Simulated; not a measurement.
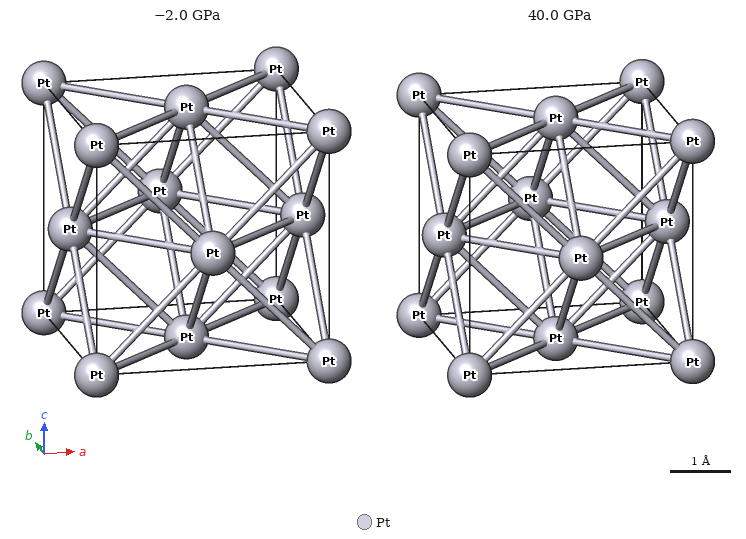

A crystal of Pt (set up in Fm-3m), relaxed (cell and atoms) at several target pressures. The picture shows the first and the last member. Style: ball-and-stick. Shown: the conventional cell (4 times the calculation's cell), slightly off an axis. Lengths and directions refer to the drawn axes.

Computed with an electronic-structure code: DFT PBE, scalar-relativistic, plane waves, PAW. Settings: plane-wave cutoff 420 eV; k-point mesh 18 × 18 × 18; occupations gaussian; smearing width 0.1 eV; no spin polarisation; cell and atoms relaxed; force threshold 0.008 eV/Å.

```tsv
pressure (GPa)	volume (Å³/atom)	a (Å)
−2.0	15.773	3.981
0.0	15.644	3.970
2.0	15.521	3.960
5.0	15.347	3.945
10.0	15.083	3.922
20.0	?	?
40.0	13.912	3.818
```

Question: Fill in the missing row.

Answer: Murnaghan's form V = V₀(1 + B′P/B₀)^(−1/B′), with V₀ = 15.644 Å³ from the row at zero pressure, fits the other rows with B₀ = 249 GPa and B′ = 5.11 (largest miss 0.001 Å³). At 20.0 GPa it gives 15.644 × (1 + 5.11 × 20.0/249)^(−1/5.11) = 14.626 Å³ per atom. The calculation gives 14.627 Å³/atom (a = 3.882 Å). The estimate is 0.001 Å³/atom too low. From the first member to the last: Pt–Pt 2.815 → 2.700 Å.

The whole series:

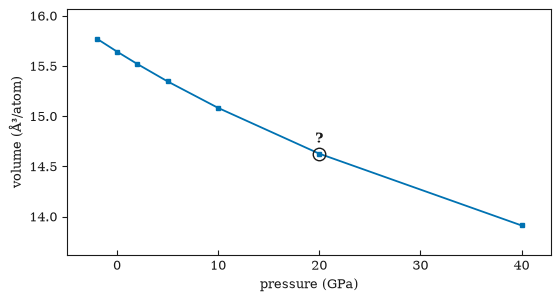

Whether another phase lies lower wasn't checked.

Cost: 7 of the runs behind this needed 7.2 to 9.3 s of wall time each (median 7.6 s), on one thread of Arm Neoverse V2 or Intel Xeon Platinum 8488C (Sapphire Rapids). Among them: PBE cell relaxation, 7.8 s. Launch command: `dft run input.yaml --threads 1 --pin off --max-ram 2560MiB --backend cpu --events-out ev --progress --plain --runs-dir out`. The hosts were shared with other jobs. The program was a development build.
